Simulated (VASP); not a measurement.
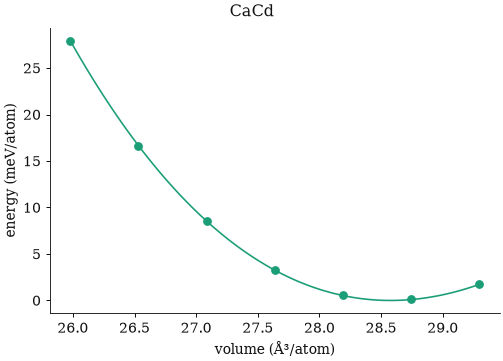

The figure shows the energy against volume for CaCd, space group Pm-3m (No. 221).

Starting cell:
```xyz
2
Lattice="3.8093 0.0000 0.0000 0.0000 3.8093 0.0000 0.0000 0.0000 3.8093" Properties=species:S:1:pos:R:3 pbc="T T T"
Cd    1.9046    1.9046    1.9046
Ca    0.0000    0.0000    0.0000
```

Method: plane-wave DFT, no spin polarisation; energies at scaled volumes of the given cell, shape and fractions fixed, counted from the fit's minimum, third-order Birch-Murnaghan fit (VASP 6.6.1). Level: PBE.

- k mesh: 7×7×7
- occupations: Fermi–Dirac
- smearing width: 0.05 eV
- potentials: VASP PAW PBE potentials, recommended
- wave cutoff: 520 eV

From this curve and the settings, what does the calculation give for the pressure at the same points?

The pressure falls from 3.73 GPa at volume 25.98 Å³/atom to −0.77 GPa at 29.30 Å³/atom, and changes sign near 28.57 Å³/atom.

```csv
volume (Å³/atom),pressure (GPa)
25.98,3.73
26.53,2.77
27.08,1.90
27.64,1.13
28.19,0.43
28.74,-0.20
29.30,-0.77
```

Wall times with 2 atoms in the input: PBE single point, 16 s; PBE equation of state (7 runs), 22 s to 2.9 min each. They ran on one MPI rank of Intel Xeon Platinum 8375C (Ice Lake). Launch command: `mpirun -np 1 vasp_std > vasp.out`. This isn't a like-for-like benchmark. The hosts were shared with other jobs.
